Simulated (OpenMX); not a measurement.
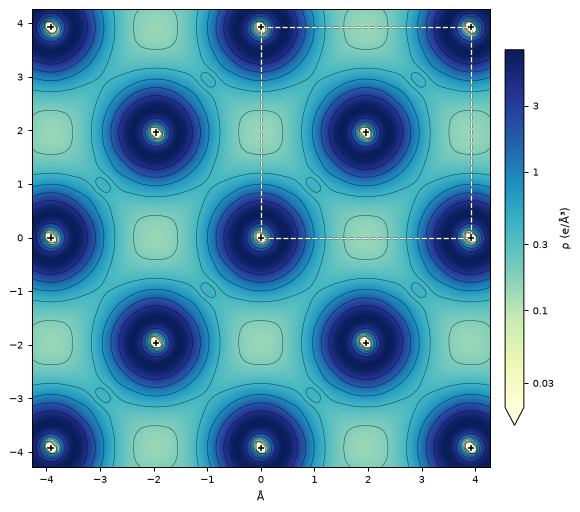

The valence charge density (pseudo) on a plane through atoms (crosses mark nuclei in the plane).

Computed with OpenMX 3.8.5, Kohn-Sham DFT of a periodic cell, PBE, OpenMX 2013 PBE set.

Candidates:
A. WS, a = 3.44 Å, b = 3.44 Å, c = 3.44 Å, α = 90.00°, β = 90.00°, γ = 90.00°. Space group Pm-3m; a cell that goes back to a database of computed crystals (as listed there, or changed since), not necessarily the ambient phase; a generated structure, not necessarily the stable one; computed pressure about −35 GPa in this cell.
B. Pt, a = 3.92 Å, b = 3.92 Å, c = 3.92 Å, α = 90.00°, β = 90.00°, γ = 90.00°. Space group Fm-3m; computed pressure about 12 GPa in this cell.
C. Pd, a = 2.90 Å, b = 2.90 Å, c = 4.63 Å, α = 90.00°, β = 90.00°, γ = 120.00°. Space group P6₃/mmc; a cell that goes back to a database of computed crystals (as listed there, or changed since), not necessarily the ambient phase; computed pressure about −9 GPa in this cell.

> Which system is this?

Candidate B: Pt on the (100) plane of the conventional cell, which holds Pt. Pt–Pt (2.77 Å): ρ is about 0.42 e/Å³ halfway.

Wall times: PBE band structure (2 atoms), 63 s; PBE single point (2 runs), 89 s to 3.4 min each. They ran on one thread of various AMD EPYC, Arm Neoverse and Intel Xeon processors. Launch command of the longest: `openmx Pt.dat -nt 1 > Pt.std`. This isn't a like-for-like benchmark. The hosts were shared with other jobs.
